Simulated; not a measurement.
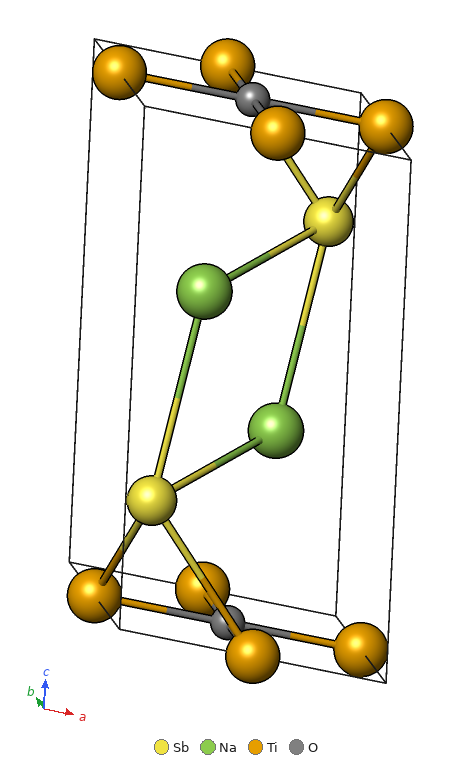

View slightly off an axis, drawn as a ball-and-stick model. The cell (the run's own, in a reduced setting) is outlined; an atom on or near a face, edge or corner is repeated at each equivalent position.

```
CELL_PARAMETERS angstrom
0.00000 -4.19100 0.00000
4.19100 0.00000 0.00000
-2.09550 2.09550 8.35551
ATOMIC_POSITIONS crystal
Sb 0.12149 0.12149 0.24298
Sb 0.87851 0.87851 0.75702
Na 0.31880 0.31880 0.63760
Na 0.68120 0.68120 0.36240
Ti 0.50000 0.00000 0.00000
Ti 0.00000 0.50000 0.00000
O 0.50000 0.50000 0.00000
```

All computed values are from the program, DFT, PAW plane waves, r2SCAN. Settings: a basis cut at 500 eV, k-points about 0.35 Å⁻¹ apart, Fermi-Dirac smearing of 0.1 eV, collinear spins.

What moments result, and how are they ordered?

Answer. In the lowest state found: ferromagnetic (within this cell). Site moments: 2 Ti +0.5 μB. The net spin moment of the whole cell is 1.6 μB, including what lies between the atoms and on sites without an arrow.

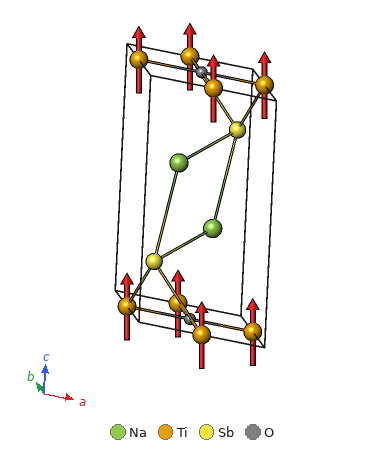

Arrows are the site magnetic moments above 0.25 μB (those induced on non-metal atoms are left out); longer means larger, and red and blue are up and down (without spin-orbit coupling the axis itself is arbitrary).

The geometry is that of a structure as deposited in the Crystallography Open Database, scaled to 102.8 % of the listed volume, without relaxation. A calculation with the program used it as input.

Time and hardware: the run behind this (7 atoms in its input) took 3.7 min of wall time on 2 threads (processor not recorded). The program was a development build.
